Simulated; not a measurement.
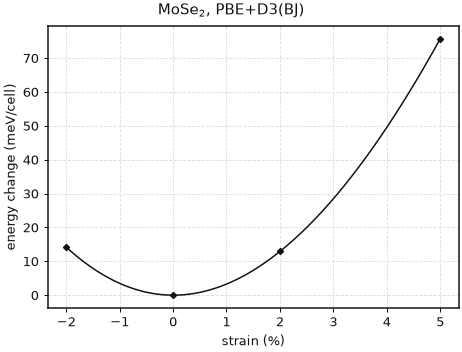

Energy change against strain for MoSe₂ (a slab or sheet, periodic in two directions).

The energy rises on both sides of the starting structure, which is therefore the lowest of these points. The energy change is 14.20 meV/cell at strain −2 % and 75.70 meV/cell at 5 %; the lowest computed point is at strain 0 % (0.00 meV/cell), and no other minimum shows among the points.

How it was computed, with an electronic-structure code: a free-standing sheet under strain in its plane, atoms relaxed at each strain, energy counts from the given unstrained cell, the sheet is isolated along c, plane waves with PAW datasets, Γ-centred k mesh. Level: PBE with D3(BJ), no spin polarisation.

```csv
setting,value
wave cutoff,420 eV
k mesh,12×12×1
occupations,Gaussian
smearing width,0.02 eV
boundary,isolated
strain kind,along y
```

The given structure:
```yaml
crystal:
  lattice:
    - [3.28220, 0.00000, 0.00000]
    - [-1.64110, 2.84250, 0.00000]
    - [0.00000, 0.00000, 32.68320]
  atoms:
    - { symbol: Se, position: [0.33333, 0.66667, 0.44874] }
    - { symbol: Mo, position: [0.00000, 0.00000, 0.50000] }
    - { symbol: Se, position: [0.33333, 0.66667, 0.55124] }
```

Note: structure snapped to symmetry; xc potential rough in thin density.

Input of one of the runs behind the figure:
```
crystal:
  lattice:
    - [3.2822130499, 0.0, 0.0]
    - [-1.641106525, 2.8993294795, 0.0]
    - [0.0, 0.0, 32.6831869131]
  atoms:
    - { symbol: Se, position: [0.3333333333, 0.6666666667, 0.4487373072] }
    - { symbol: Mo, position: [0.0, 0.0, 0.4999882146] }
    - { symbol: Se, position: [0.3333333333, 0.6666666667, 0.5512411454] }
  periodic: [true, true, false]
basis:
  ecutwfc: 420
kpoints:
  mp_grid: { grid: [12, 12, 1] }
  band_path:
    path:
      - [0, 0, 0]
      - [0.5, 0, 0]
      - [0.3333333333333, 0.3333333333333, 0]
      - [0, 0, 0]
    npoints: 8
hamiltonian:
  xc: pbe
  dispersion: d3bj
scf:
  occupations: { method: gaussian, width: 0.02 }
output:
  forces: true
  stress: true
  eigenvalues: true
  write_density: true
  write_potential: true
  elf: true
  volumetric_format: npy
relax:
  adjacent_minimum: "off"
  f_tol: 0.01
  max_steps: 40
```

Command:
```bash
dft run input.yaml --threads 4 --pin off --max-ram 10240MiB --backend cpu --events-out ev --progress --plain --runs-dir out
```

Wall time of the runs with 3 atoms in the input: PBE+D3(BJ) cell relaxation, 6.3 s; PBE+D3(BJ) relaxation (3 runs), 9.1 to 12 s each. They ran on 4 threads of AMD EPYC 9R45 (Zen 5). Each time covers all that its run computed. The hosts were shared with other jobs. The program was a development build.
